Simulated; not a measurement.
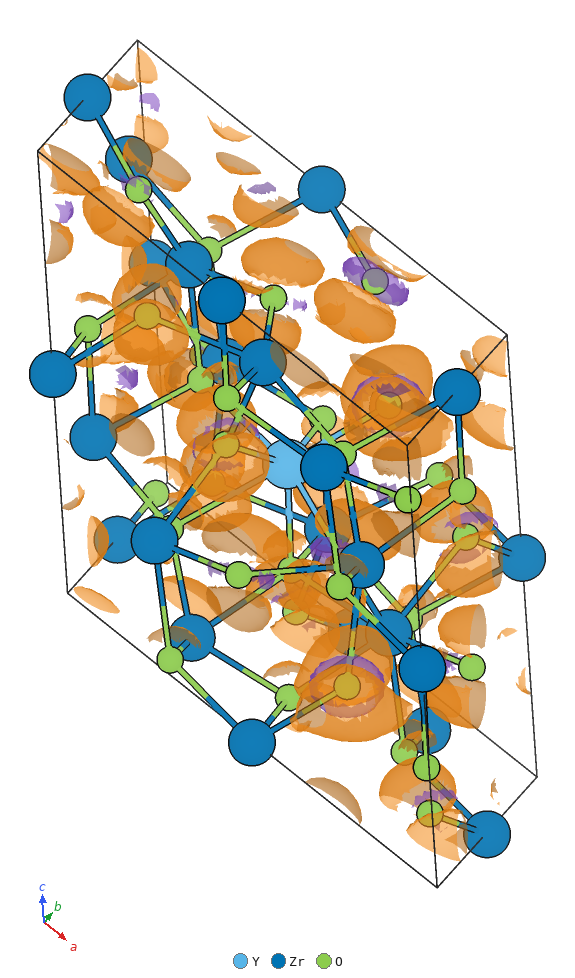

Figure. Y on a zirconium site in ZrO2 (48-site supercell, charge −1 at the neutral defect's positions). Change of density from the neutral defect, for each electron added, positive where density is gained: orange surfaces at +0.004 and purple ones at −0.004 1/Å³, in the supercell (defect at the centre) seen slightly off an axis (the regions close to the nuclei are left out). Cores are masked to 1.0 Å (Y), 1.0 Å (Zr) and 0.6 Å (O).

Host space group Pca2_1; k mesh 2×2×2, Gaussian smearing of 0.05 eV; spin-polarised; the charge is compensated by a uniform background, with no correction for the cell's size. Periodic copies of the defect are only 8.9 Å apart, so its states may overlap. The defect started at one place with small seeded moments; other sites and spin states weren't tried.

All numbers below come from DFT PBE, scalar-relativistic, plane waves, PAW.

Core electrons are frozen (PAW), so the fields are smoothed inside the atomic spheres.

Where does the charge come from or go?

Answer. The map is the change of the whole density, so it holds the host's screening as well as the carrier: under 10 % of it stands above the even share that like atoms far from the site hold, and about 20 % lies on the eight atoms within 2.4 Å of the site, out of 48. Shares are sums over atomic cells sized by the Bader volumes. The moment goes from 0.2 to 0.0 μB; a value that isn't whole means levels partly filled under the smearing. The neutral cell has no gap at its Fermi level: its highest electrons sit in a partly filled band, so moments needn't be whole; PBE's narrow gaps, its spreading of carriers and the small cell can add to this.

Run times: 3.3 min (charged defect), 17 s (perfect supercell) and 18 min (neutral defect), on 4 threads of Arm Neoverse V1 (shared host).
